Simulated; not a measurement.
## Electronic structure of BeI2 in real space

The calculation's input:

```
crystal:
  lattice:
    - [-3.0125, 5.658, 3.0175]
    - [3.0125, -5.658, 3.0175]
    - [3.0125, 5.658, -3.0175]
  atoms:
    - { symbol: Be, position: [0.25, 0.25, 0.0] }
    - { symbol: Be, position: [0.75, 0.75, 0.0] }
    - { symbol: I, position: [0.11811, 0.22131, 0.33942] }
    - { symbol: I, position: [0.88189, 0.77869, 0.66058] }
    - { symbol: I, position: [0.38189, 0.72131, 0.1032] }
    - { symbol: I, position: [0.61811, 0.27869, 0.8968] }
basis:
  ecutwfc: 420
kpoints:
  mp_grid: { grid: [6, 6, 6] }
hamiltonian:
  xc: pbe
  dispersion: d3bj
scf:
  occupations: { method: gaussian, width: 0.02 }
output:
  forces: true
  stress: true
  eigenvalues: true
  write_density: true
  write_potential: true
  elf: true
  volumetric_format: npy
relax:
  adjacent_minimum: "off"
  f_tol: 0.005
  max_steps: 80
  cell: { stress_tol: 0.05 }
```

Command:

```sh
dft run input.yaml --threads 1 --pin off --max-ram 2560MiB --backend cpu --events-out ev --progress --plain --runs-dir out
```

Below, planes, directions and counts refer to the conventional cell (a = 5.96 Å, b = 11.23 Å, c = 5.96 Å, α = 90.00°, β = 90.00°, γ = 90.00°).

The fields are those of the relaxed geometry.

Space group Ibam.

The calculation used an electronic-structure code, DFT PBE+D3(BJ), scalar-relativistic, plane waves, PAW.

Core electrons are frozen (PAW), and the valence fields are smoothed inside the atomic spheres.

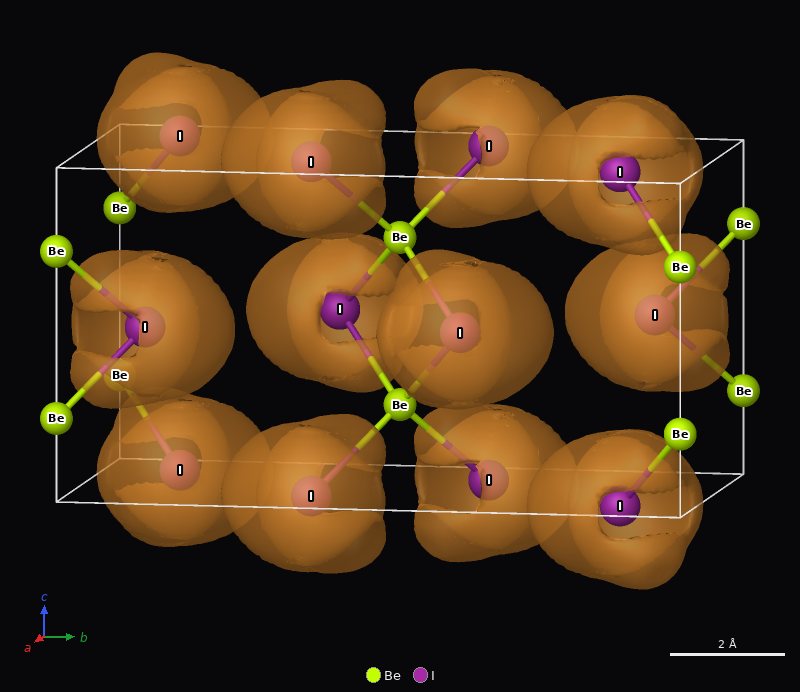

Figure 1. Isosurface of the ELF at 0.7 (orange), seen slightly off an axis. Only the valence region is drawn (cores and ρ < 0.01 e/Å³ removed). Sticks mark near contacts.

> What do the ELF domains correspond to?

At this value the surface marks out eight regions wrapped around I (the valence shell of each), counted in one cell of 12 atoms. Regions shared between cells count once. Along the contacts the grid gives the following. Be–I (2.41 Å): the ELF peaks at about 0.85 between the atoms (a shared but strongly polarised pair).

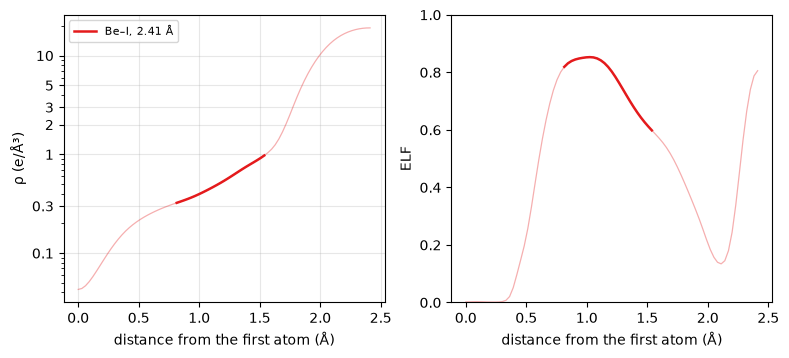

Figure 2. Valence charge density (pseudo) and electron localisation function along straight lines between neighbouring atoms. Thin, pale parts lie inside the atomic spheres.

> What can be read from the curves?

Be–I (2.41 Å): ρ is about 0.54 e/Å³ halfway; the ELF peaks at about 0.85 between the atoms (a polar covalent bond).

> Metal or insulator at this level of theory?

It is gapped, with a Kohn–Sham gap of 3.8 eV on the k-point mesh (the band edges may lie off the mesh, which would make the gap smaller).
